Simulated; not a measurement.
System: MgZnO2, space group R-3m, 4 atoms in the primitive cell, relaxed with r2SCAN.

```xyz
4
Lattice="1.5003 0.8662 4.8750 -1.5003 0.8662 4.8750 0.0000 -1.7324 4.8750" Properties=species:S:1:pos:R:3 pbc="T T T"
Mg    0.0000    0.0000    0.0000
Zn    0.0000    0.0000    7.3124
O     0.0000    0.0000    3.6892
O     0.0000    0.0000   10.9357
```

Computed with an electronic-structure code: PBE, built-in PAW set, no spin polarisation, no spin-orbit coupling, 10×10×10 k mesh, 420 eV cutoff, Fermi-Dirac smearing of 0.02 eV.

What will the band structure and density of states look like? The path is Γ–T–H2|H0–L–Γ–S0|S2–F–Γ.

The material is gapped. The gap along this path is 2.68 eV and indirect, from the valence-band top at T to the conduction-band bottom at Γ; the smallest direct gap is 3.00 eV, at Γ. Two bands meet at the valence-band top at T: it is doubly degenerate (spin aside). The top valence band spans 0.9 eV and the lowest conduction band 5.2 eV. The direct gaps are 6.54 eV at F, 4.99 eV at T and 3.00 eV at Γ.

LDA, GGA and most meta-GGA functionals understate gaps. The cell is at 7 GPa in this functional. The cell comes from a database of computed structures, and whether it is the stable form of this composition wasn't checked. In reduced coordinates of the cell that was run, L is (0.5, 0, 0) and F is (0.5, 0.5, 0).

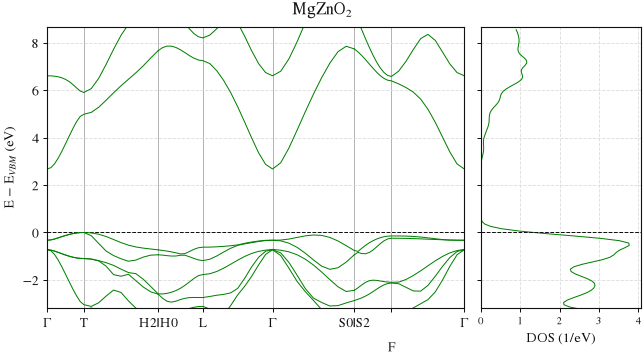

Band structure and density of states. Energies are counted from the top of the valence band. The DOS curve is built from the levels of the k mesh with Gaussians 0.55 eV wide, which also blur the band edges; ripples of that width can come from the mesh.

Cost: the PBE band structure behind this (4 atoms in its input) took 3.4 s (wall time) on 2 threads of Arm Neoverse V2, with a peak memory of 0.37 GiB. Launch command: `dft run input.yaml --threads 2 --pin off --max-ram 2211MiB --backend cpu --events-out ev --progress --plain --runs-dir out`. The host was shared, so the time is rough. The program was a development build.
